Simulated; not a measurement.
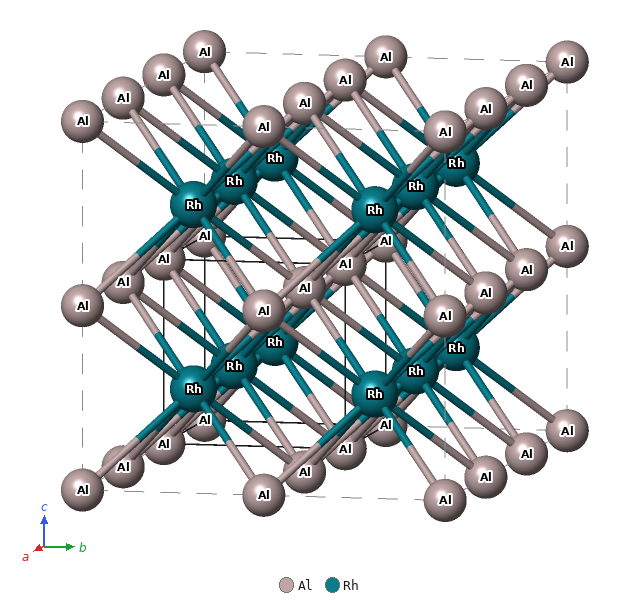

Crystal structure, ball-and-stick style, seen slightly off an axis. The solid frame is a single simulation cell within a 3×2×2 block.

Input for the calculation:
```yaml
crystal:
  lattice:
    - [3.0502668705, 0.0, 0.0]
    - [0.0, 3.0502668705, 0.0]
    - [0.0, 0.0, 3.0502668705]
  atoms:
    - { symbol: Al, position: [0.0, 0.0, 0.0] }
    - { symbol: Rh, position: [0.5, 0.5, 0.5] }
basis:
  ecutwfc: 420
kpoints:
  mp_grid: { grid: [14, 14, 14] }
hamiltonian:
  xc: pbe
scf:
  occupations: { method: gaussian, width: 0.1 }
output:
  forces: true
  stress: true
  eigenvalues: true
```

All computed values are from DFT PBE, scalar-relativistic, plane waves, PAW. Settings: a 420 eV plane-wave basis, a 14×14×14 k-point grid, Gaussian smearing of 0.1 eV, no spin polarisation.

How large a gap does the method give, if there is one?

Answer. No gap: in this calculation bands cross the Fermi level.

Under what pressure is the structure?

Answer. The computed pressure is -8.5 GPa (stretched: it would shrink).

The cell started as a structure listed in the Materials Project. The cell was then strained or its atoms displaced on purpose. It was run through an electronic-structure code as a DFT input.

At this level of theory the cell isn't at rest (stretched, at -9 GPa), so its distances can differ from those at equilibrium, the more so the softer the solid.

Time and hardware: the PBE single point behind this (2 atoms in its input) took 2.4 s of wall time on one thread (processor not recorded). The program was a development build.
